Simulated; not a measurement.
Consider Hf$_{2}$N$_{2}$O.

```
Hf N O
1.0
     4.65695   -2.74761    0.00292
    -4.65695   -2.74761   -0.00292
    -1.46152    2.74761   -4.85024
Hf N O
4 4 2
Cartesian
  -3.6557 -1.4728 -2.7809
  -0.6594 -1.3149 -4.5064
  -0.6764 -1.2748 -0.3543
  2.3998 -1.4327 -2.0798
  0.7972 -0.2515 -1.2828
  -2.2620 -2.4961 -3.7094
  -0.9148 0.5507 -3.6228
  2.1445 -3.2983 -1.1962
  0.9269 -2.2241 -3.5697
  -0.6709 -3.2710 -1.1461
```

Space group P1; a structure from a database of computed crystals, not necessarily the ambient phase; changed on purpose from its base cell (atom 1 (Hf) moved +0.080 A along Cartesian [1 0 0]); not relaxed (largest force 1.6 eV/Å).

Theory: DFT PBEsol, scalar-relativistic, plane waves, PAW.

> What can the converged valence pseudo-density and electron localisation function tell about the bonding?

Hf–O (2.05 Å): the density is about 0.83 e/Å³ at the midpoint; the ELF peaks at about 0.85 in the valence shell of O, 0.6 Å from its nucleus, and drops to about 0.20 between the two atoms (no shared electron pair shows on this line).
Hf–N (2.14 Å): ρ at the midpoint is about 0.71 e/Å³; the ELF peaks at about 0.80 in the valence shell of N, 0.6 Å from its nucleus, and drops to about 0.20 between the two atoms: no localised pair shows between them.

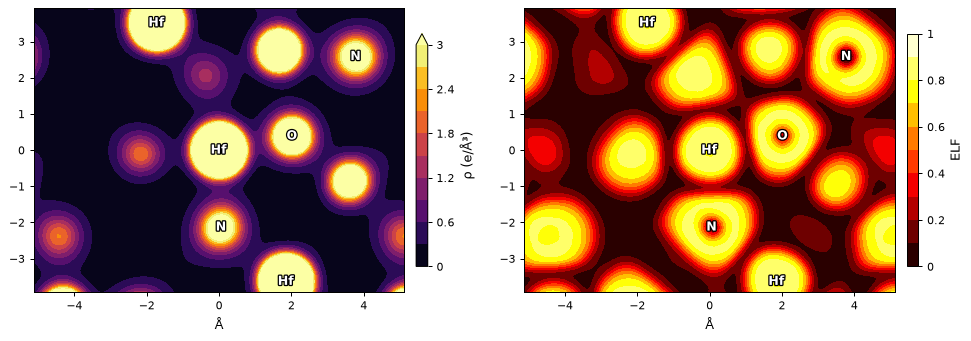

Computed valence pseudo-density and electron localisation function on the (111) plane of the conventional cell, in this order. Atoms just off the plane (Hf, 0.5 Å away, N, 0.5 Å away and O, 0.6 Å away) can leave unmarked features too.

Timing: the PBEsol single point behind this (10 atoms in its input) needed 38 s on 2 threads of Intel Xeon 6975P-C (Granite Rapids), with a peak memory of 1 GiB. The command was `dft run input.yaml --threads 2 --pin off --max-ram 5120MiB --backend cpu --events-out ev --progress --plain --runs-dir out`. The host was shared with other jobs. The program was a development build.
